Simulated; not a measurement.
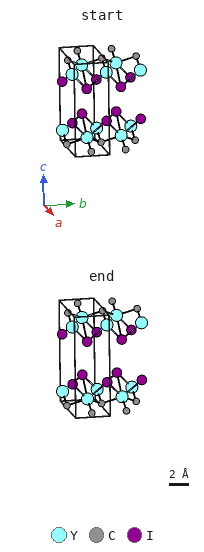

The structure of solid YCI (set up in C2/m) before (top) and after (bottom) a relaxation, at one scale.

The picture is a ball-and-stick view of the conventional cell (2 times the calculation's cell), repeated 1 × 2 × 1 with one cell outlined, seen slightly off an axis. Lengths and directions refer to the drawn axes.

Case: relaxed again under DFT PBE, scalar-relativistic, plane waves, PAW.

Computed with an electronic-structure code, DFT PBE, scalar-relativistic, plane waves, PAW. Settings: plane-wave cutoff 420 eV; k-point mesh 10 × 10 × 4; occupations gaussian; smearing width 0.1 eV; no spin polarisation; cell and atoms relaxed; force threshold 0.005 eV/Å; at most 50 steps.

Describe what moved and what it gained.

The run was cut off at its time limit before it had confirmed the relaxation, so the last structure need not be the relaxed one. Over 12 accepted moves (13 points after the start) the energy falls by 70.6 meV per cell of the calculation. The largest force component goes from 0.024 to 0.0058 eV/Å. Pressure: 2.05 GPa at the start and 0.00 GPa at the end. The SCF was repeated once at an unchanged geometry on a basis and grid sized afresh for the cell, which shifted the energy by 10.8 meV per cell of the calculation at most. The largest moves relative to the cell, 0.32 Å, are those of I atoms. Largest moves by element: I 0.32 Å, Y 0.14 Å, C 0.05 Å. The drawn cell changes as follows: a 7.207 → 7.334 Å (+1.8 %), b 3.860 → 3.912 Å (+1.4 %), c 10.383 → 11.335 Å (+9.2 %), β 93.8° → 93.4°; the volume changes by +12.6 %. Near-neighbour distances that change, for instance: C–Y 2.673 → 2.727 Å, I–Y 3.203 → 3.246 Å, Y–Y 3.349 → 3.384 Å, I–Y 3.079 → 3.108 Å. Among the angles between lasting bonds that change: Y–C–C 78.3° → 80.5°. The space group stays C2/m (No. 12). The run took roughly 7 core-minutes on a shared host.
